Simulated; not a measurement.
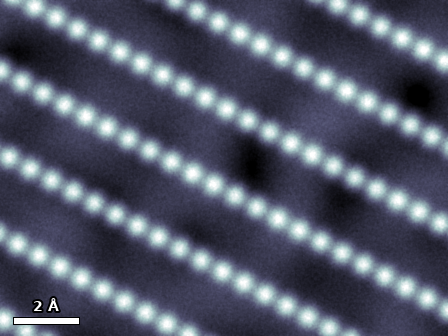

Dark-field STEM-like image of Ti (Im-3m, No. 229). The image is simulated as a sum over atoms of Z^1.7, blurred by a 0.50 Å probe (no channelling). The display is stretched by a gamma of 0.65; percentages refer to the linear signal. Shot noise and the speckle of an amorphous layer were added. Model: the geometry relaxed with DFT PBEsol, scalar-relativistic, plane waves, PAW.

```
Ti
1.0
     3.20925    0.00000    0.00000
     0.00000    3.20925    0.00000
     0.00000    0.00000    3.20925
Ti
2
Direct
  0.00000 0.00000 0.00000
  0.50000 0.50000 0.50000
```

Question: Along which zone axis is the crystal seen: [221], [001], [111] or [210]? (Directions equivalent by symmetry count as one.)

Answer: [221]. The projected cells are 0.76 × 2.27 Å, 90° for [221]; 2.27 × 2.27 Å, 90° for [001]; 2.62 × 2.62 Å, 120° for [111]; 1.44 × 1.76 Å, 114° for [210], and the image repeats as the [221] one does.

Timing: the PBEsol cell relaxation behind this took 7.8 s (wall time) on one thread (processor not recorded). The program was a development build.
